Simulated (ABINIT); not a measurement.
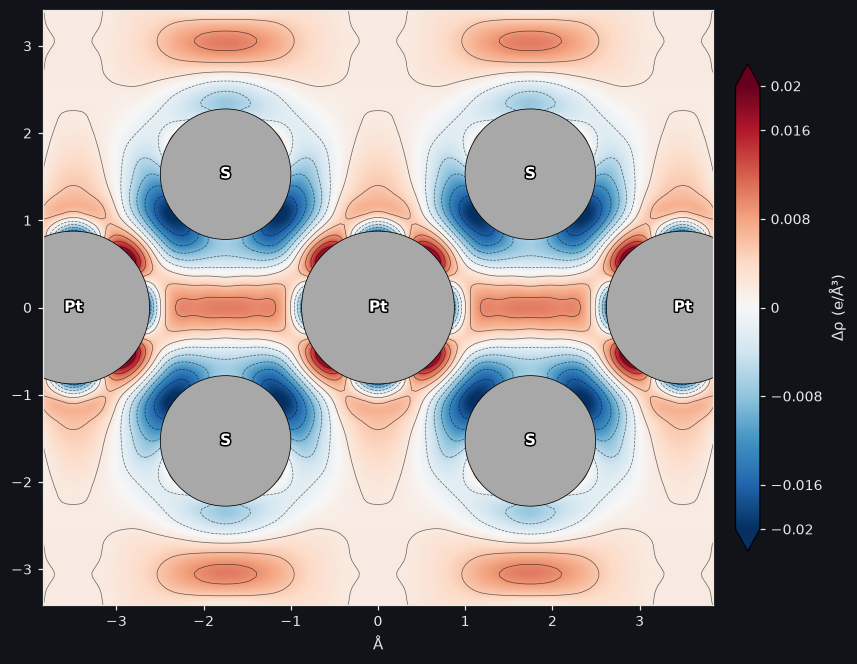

PtS. Difference of the valence pseudo-densities of two functionals at the same geometry, on the (010) plane of the calculation cell: one of PBEsol and r2SCAN less the other.

Space group P4₂/mmc; a structure from a database of computed crystals, not necessarily the ambient phase.

Both computed with ABINIT (plane waves, PAW), on the same k-point mesh. Grey discs cover the atomic cores.

> Which was subtracted from which, and what does the map show?

It is PBEsol less r2SCAN. Against r2SCAN, PBEsol gives less density around S (−0.009 e/Å³ on average at 0.9 Å from the nucleus) and more density in the space between the atoms (+0.003 e/Å³ on average).

Cost: of two timed runs behind this (inputs of 4 atoms), the shorter took 9.5 min of wall time and the longer 13 min, on one thread of Arm Neoverse V2 or Intel Xeon at 2.5 GHz (Skylake/Cascade Lake). The hosts were shared with other jobs.
